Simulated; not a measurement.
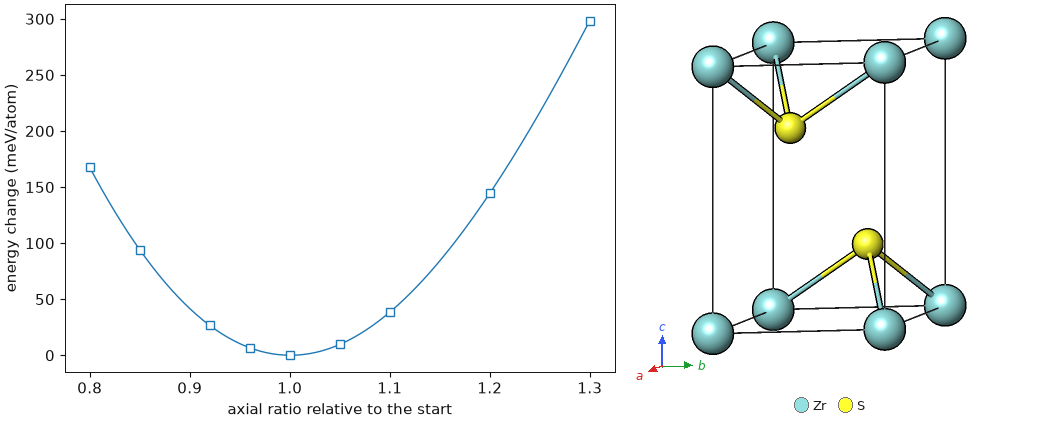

Plotted: energy change against relative axial ratio for ZrS₂, space group P-3m1 (No. 164). The cell is drawn beside the plot.

Structure:
```yaml
crystal:
  lattice:
    - [3.57836, 0.00000, 0.00000]
    - [-1.78918, 3.09895, 0.00000]
    - [0.00000, 0.00000, 5.53623]
  atoms:
    - { symbol: Zr, position: [0.00000, 0.00000, 0.00000] }
    - { symbol: S, position: [0.33333, 0.66667, 0.26489] }
    - { symbol: S, position: [0.66667, 0.33333, 0.73511] }
```

Computed with an electronic-structure code: deformation of a crystal at fixed volume, lengths along the axis scaled against those across it, fractional coordinates fixed, by plane-wave density functional theory with PAW datasets, free energies less that of the undisturbed cell; scalar-relativistic. Level: PBEsol with D3(BJ), no spin polarisation.

- wave cutoff: 420 eV
- k mesh: 12×12×8
- occupations: Gaussian
- smearing width: 0.03 eV
- k shift: (0, 0, 0) (mesh steps)
- start: relaxed
- path: axial
- axis direction: (0, 0, 1) (Cartesian unit vector)

Where is the energy change lowest, and are there other minima?

The lowest computed point is at relative axial ratio 1.00 (0 meV/atom), and no other minimum shows.

Note: gap closes along the scan on a mesh chosen for the insulator; narrow smearing for a metal; the atomic fractions, and in a volume scan the shape, are frozen while scaling, which makes layered, chain and framework solids too stiff.

Run times: 9 of the runs behind this (PBEsol+D3(BJ) single point; inputs of 3 atoms) needed 7.5 to 11 s of wall time each (median 8.4 s), on one thread of Arm Neoverse V1. Launch command: `dft run input.yaml --threads 1 --pin off --max-ram 2560MiB --backend cpu --events-out ev --progress --plain --runs-dir out`. The hosts were shared with other jobs. The program was a development build.
